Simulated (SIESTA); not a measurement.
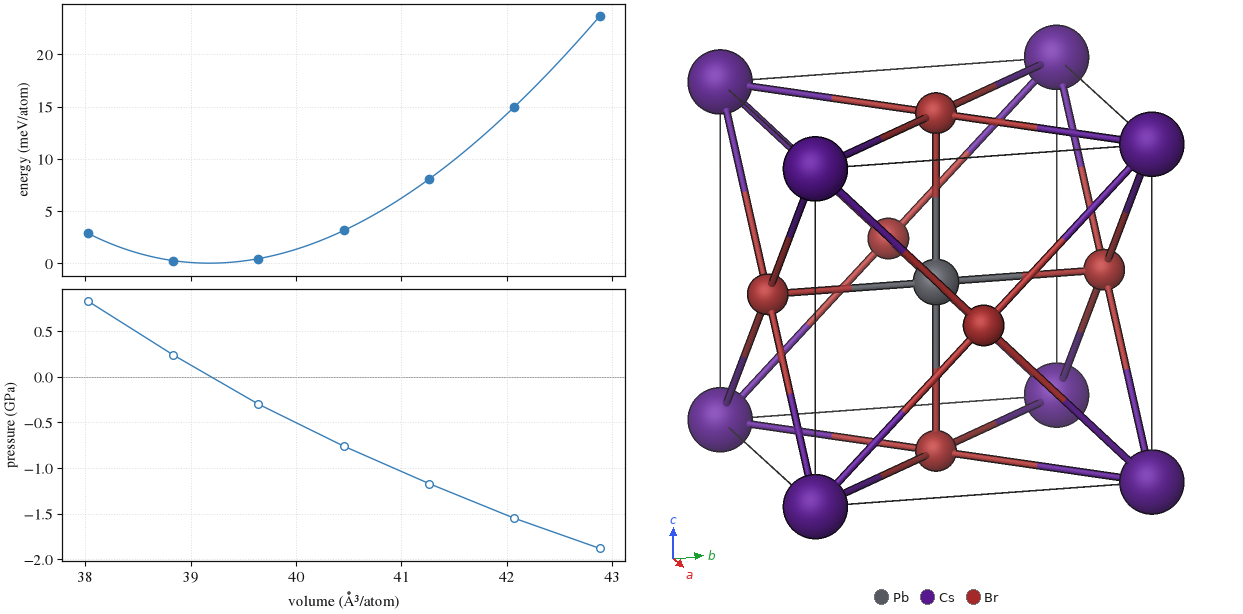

Plotted: energy and pressure against volume for CsPbBr₃, space group Pm-3m (No. 221). The conventional cell is drawn beside the plot.

Cell as given: a = 5.870 Å, b = 5.870 Å, c = 5.870 Å, α = 90.00°, β = 90.00°, γ = 90.00°; 5 atoms.

Method: DFT in numerical atomic orbitals with pseudopotentials, no spin polarisation; energies at scaled volumes of the given cell, shape and fractions fixed, counted from the fit's minimum, third-order Birch-Murnaghan fit (SIESTA 5.4.2). Level: LDA.

- k mesh: 4×4×4
- occupations: Fermi–Dirac
- smearing width: 0.05 eV
- potentials: PseudoDojo 0.4 standard, converted to PSML, two zetas on semicore shells
- program settings: basis DZP, mesh cutoff 500 Ry

### Give the fitted equation-of-state parameters.

A third-order Birch–Murnaghan fit gives V0 = 39.18 Å³/atom, B0 = 25.6 GPa and B′ = 4.6.

### Read off the course of the pressure.

It falls from 0.83 GPa at volume 38.03 Å³/atom to −1.88 GPa at 42.88 Å³/atom, and changes sign near 39.19 Å³/atom.

Keep in mind: mulliken charges mean little with such far-reaching orbitals; spin-orbit coupling left out, heavy elements.

The computed values:

```
volume (Å³/atom)  energy (meV/atom)  pressure (GPa)
           38.03               2.87            0.83
           38.83               0.23            0.24
           39.64               0.43           -0.30
           40.45               3.15           -0.76
           41.26               8.06           -1.17
           42.07              14.97           -1.55
           42.88              23.68           -1.88
```

Timing: a run of the LDA equation of state behind this (5 atoms in its input) took 5.5 min of wall time on one thread of AMD EPYC 7R43 (Zen 3). The host was shared with other jobs, which can slow a run.
